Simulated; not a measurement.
# From AlN to InP

System: AlN (P6₃mc, 4 atoms in the cell).
Method of run 1: DFT PBE, scalar-relativistic, plane waves, PAW, no spin polarisation.
System of run 2: InP (P6₃mc, 4 atoms in the cell).

On run 1: The structure was made by swapping elements on the sites of another compound; it need not be a known phase. On run 2: The structure was made by swapping elements on the sites of another compound; it need not be a known phase. It belongs to a series of runs on one base structure; here: band edges sought over the zone. Text and figures count atoms from 1; the logs count them from 0 in places.

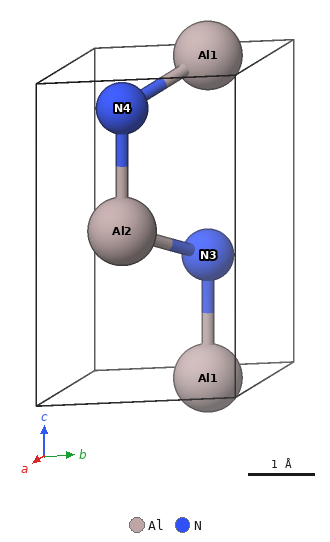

The structure as given in the input (ball-and-stick view of the cell of the calculation, seen slightly off an axis; atoms are numbered from 1 in the order of the input). Near neighbours in the crystal (not all of them lie inside the picture): Al has 4 N at 1.90 to 1.91 Å; N has 4 Al at 1.90 to 1.91 Å.

## The input, run 1
```yaml
crystal:
  lattice:
    - [3.1302648478, 0.0, 0.0]
    - [-1.5651324239, 2.7108888788, 0.0]
    - [0.0, 0.0, 5.0183401273]
  atoms:
    - { symbol: Al, position: [0.3333333333, 0.6666666667, -0.0031949815] }
    - { symbol: Al, position: [0.6666666667, 0.3333333333, 0.4968050185] }
    - { symbol: "N", position: [0.3333333333, 0.6666666667, 0.3781949815] }
    - { symbol: "N", position: [0.6666666667, 0.3333333333, 0.8781949815] }
basis:
  ecutwfc: 420
kpoints:
  mp_grid: { grid: [12, 12, 6] }
  band_path: { path: [VBM, CBM], npoints: 2 }
hamiltonian:
  xc: pbe
scf:
  occupations: { method: gaussian, width: 0.02 }
output:
  forces: true
  stress: true
  eigenvalues: true
checkpoint:
  read: start.run
  write: ck
  compress: false
  write_wavefunctions: false
  write_every: 100000
```

Command:
```bash
dft run input.yaml --threads 1 --pin off --max-ram 2560MiB --backend cpu --events-out ev --progress --plain --runs-dir out
```

Hardware: 1 thread of Intel Xeon @ 2.50GHz (Skylake/Cascade Lake), 64 GiB of memory available, shared host.

## Output, shortened to warnings, some set-up lines, iterations and results (run 1)
```
Basis set: ecut = 420 eV, 833 PW (Γ), exchange–correlation on 48×48×72 points (8 copies of the dense FFT grid, shifted against one another)
Symmetry: 12 space group operations
k-points: 76 of 864 (time reversal used)
Initial density: read from a saved state, or passed on in memory by an earlier SCF of this step, an earlier step, the calling program or the single point that the run made first
[...]
SCF iter   1: F=—  HF=-1848.507971 eV  |F-HF|=—  |Δ(HF+E_count)|=         —  Δρ=7.03e-8  dr2=1.34e-12  ethr=8.18e-9  ⟨swp⟩=3.1  Hψ=8868  notcnv=0
SCF iter   2: F=-1848.507971 eV  HF=-1848.507971 eV  |F-HF|=4.55e-13  |Δ(HF+E_count)|=  3.93e-10  Δρ=3.32e-8  dr2=3.19e-13  ethr=1.00e-12  ⟨swp⟩=4.2  Hψ=3416  notcnv=0
SCF 1 converged in 2 iterations: F = -1848.507971 eV  dr2 = 3.19e-13
NSCF: frozen V_eff on 28 k-points
NSCF: frozen V_eff on 28 k-points
NSCF: frozen V_eff on 28 k-points
NSCF: frozen V_eff on 27 k-points
NSCF: frozen V_eff on 4 k-points
NSCF: frozen V_eff on 3 k-points
NSCF: frozen V_eff on 3 k-points
NSCF: frozen V_eff on 3 k-points
NSCF: frozen V_eff on 3 k-points
NSCF: frozen V_eff on 3 k-points
SCF converged after 2 iterations
Free energy (F): -1848.507971 eV
Harris-Foulkes:  -1848.507971 eV  (|F-HF|=4.55e-13)
Internal energy: -1848.507971 eV  (E = F + TS)
E sigma→0 (E₀):  -1848.507971 eV
Fermi energy:    8.957482 eV
--- Per-component energies (eV) ---
  E_band       = 27.840910
  E_kinetic    = 317.311716
  E_local      = -451.624144  (includes V_loc(G=0)·N_el)
  E_nonlocal   = 110.504324
  E_hartree    = 156.646028
  E_xc         = -203.247356
  E_vxc        = -215.376476  (∫ρ·V_xc dr)
  E_paw        = -1190.066122  (= ΣΔE_a)
  E_vpaw       = -46.266750  (= ΣTr[D̂ρ^β])
  E_aug_tail   = 0.000195  (compensation charges beyond the density's cutoff)
  E_ewald      = -588.032612
  E_smearing   = -0.000000  (= −TS)
  E_closure    = 0.000000  (closes the sum)
  Σ components = -1848.507971   (vs F -1848.507971, Δ=0.00e0)
--- Forces (eV/Å), atoms counted from 1 ---
  atom   1  Al     0.00000000    -0.00000000    -0.00844450
  atom   2  Al     0.00000000     0.00000000    -0.00844450
  atom   3  N     -0.00000000     0.00000000     0.00845658
  atom   4  N      0.00000000    -0.00000000     0.00845658
  max |Σ_I F_I| component: 2.42e-5 eV/Å
--- Stress (GPa, compression-positive) ---
       -0.034029       0.000000       0.000000
        0.000000      -0.034029       0.000000
        0.000000       0.000000       0.038628
  P = ⅓ Tr σ = -0.0098 GPa (-0.098 kbar)
```

For run 2 the input was changed thus:
```diff
-    - [3.1302648478, 0.0, 0.0]
-    - [-1.5651324239, 2.7108888788, 0.0]
-    - [0.0, 0.0, 5.0183401273]
+    - [4.2088625586, 0.0, 0.0]
+    - [-2.1044312793, 3.6449818968, 0.0]
+    - [0.0, 0.0, 6.9029607081]
-    - { symbol: Al, position: [0.3333333333, 0.6666666667, -0.0031949815] }
-    - { symbol: Al, position: [0.6666666667, 0.3333333333, 0.4968050185] }
-    - { symbol: "N", position: [0.3333333333, 0.6666666667, 0.3781949815] }
-    - { symbol: "N", position: [0.6666666667, 0.3333333333, 0.8781949815] }
+    - { symbol: In, position: [0.3333333333, 0.6666666667, 5.69241e-05] }
+    - { symbol: In, position: [0.6666666667, 0.3333333333, 0.5000569241] }
+    - { symbol: P, position: [0.3333333333, 0.6666666667, 0.3749430759] }
+    - { symbol: P, position: [0.6666666667, 0.3333333333, 0.8749430759] }
```

What does this change do to the results?

The total energies belong to different systems, so their difference says nothing on which is more stable or more accurate. The gap on the mesh goes from 4.04 to 0.50 eV. The volume per atom goes from 10.65 to 26.47 Å³. The plane waves at Γ go from 833 to 2057. On the same kind of shared host run 2 took about 3.8 times as long.

## Output, shortened to warnings, some set-up lines, iterations and results (run 2)
```
Basis set: ecut = 420 eV, 2057 PW (Γ), exchange–correlation on 60×60×96 points (8 copies of the dense FFT grid, shifted against one another)
Symmetry: 12 space group operations
k-points: 76 of 864 (time reversal used)
Initial density: read from a saved state, or passed on in memory by an earlier SCF of this step, an earlier step, the calling program or the single point that the run made first
[...]
SCF iter   1: F=—  HF=-12707.995287 eV  |F-HF|=—  |Δ(HF+E_count)|=         —  Δρ=3.44e-6  dr2=5.82e-9  ethr=8.27e-7  ⟨swp⟩=3.2  Hψ=13407  notcnv=0
SCF iter   2: F=—  HF=-12707.995288 eV  |F-HF|=—  |Δ(HF+E_count)|=   8.00e-7  Δρ=2.47e-6  dr2=3.72e-9  ethr=1.62e-11  ⟨swp⟩=8.5  Hψ=9450  notcnv=0
SCF iter   3: F=-12707.995288 eV  HF=-12707.995288 eV  |F-HF|=1.28e-9  |Δ(HF+E_count)|=   1.52e-9  Δρ=1.39e-6  dr2=1.10e-9  ethr=1.03e-11  ⟨swp⟩=2.0  Hψ=5144  notcnv=0
SCF 1 converged in 3 iterations: F = -12707.995288 eV  dr2 = 1.10e-9
NSCF: frozen V_eff on 28 k-points
NSCF: frozen V_eff on 28 k-points
NSCF: frozen V_eff on 17 k-points
NSCF: frozen V_eff on 3 k-points
NSCF: frozen V_eff on 3 k-points
NSCF: frozen V_eff on 3 k-points
NSCF: frozen V_eff on 3 k-points
NSCF: frozen V_eff on 3 k-points
NSCF: frozen V_eff on 3 k-points
NSCF: frozen V_eff on 3 k-points
SCF converged after 3 iterations
Free energy (F): -12707.995288 eV
Harris-Foulkes:  -12707.995288 eV  (|F-HF|=1.28e-9)
Internal energy: -12707.995288 eV  (E = F + TS)
E sigma→0 (E₀):  -12707.995288 eV
Fermi energy:    6.660192 eV
--- Per-component energies (eV) ---
  E_band       = -122.631539
  E_kinetic    = 624.427062
  E_local      = -2862.335277  (includes V_loc(G=0)·N_el)
  E_nonlocal   = 802.623661
  E_hartree    = 1127.693281
  E_xc         = -551.971359
  E_vxc        = -318.093909  (∫ρ·V_xc dr)
  E_paw        = -9450.352238  (= ΣΔE_a)
  E_vpaw       = -624.637869  (= ΣTr[D̂ρ^β])
  E_aug_tail   = 0.000057  (compensation charges beyond the density's cutoff)
  E_ewald      = -2398.080476
  E_smearing   = -0.000000  (= −TS)
  E_closure    = 0.000000  (closes the sum)
  Σ components = -12707.995288   (vs F -12707.995288, Δ=0.00e0)
--- Forces (eV/Å), atoms counted from 1 ---
  atom   1  In     0.00000000     0.00000000     0.00209164
  atom   2  In     0.00000000    -0.00000000     0.00209164
  atom   3  P      0.00000000     0.00000000    -0.00209151
  atom   4  P      0.00000000    -0.00000000    -0.00209151
  max |Σ_I F_I| component: 2.51e-7 eV/Å
--- Stress (GPa, compression-positive) ---
       -0.065270       0.000000      -0.000000
        0.000000      -0.065270       0.000000
       -0.000000       0.000000      -0.029916
  P = ⅓ Tr σ = -0.0535 GPa (-0.535 kbar)
```

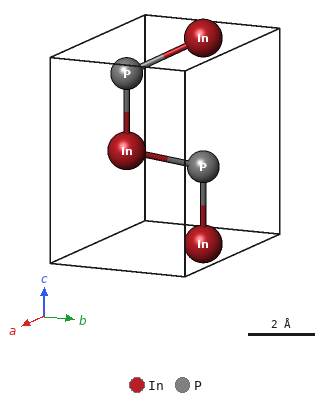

The input structure of run 2 (ball-and-stick view of the cell of the calculation, seen at an oblique angle).

## The two runs side by side

```csv
quantity,run 1,run 2
outcome,converged,converged
free energy per atom (eV),−462.1270,−3176.9988
gap on the mesh (eV),4.04,0.50
pressure (GPa),−0.01,−0.05
volume per atom (Å³),10.65,26.47
largest force (eV/Å),0.008,0.002
irreducible k-points,76,76
plane waves at Γ,833,2057
wall time (shared host),6.1 s,23 s
```
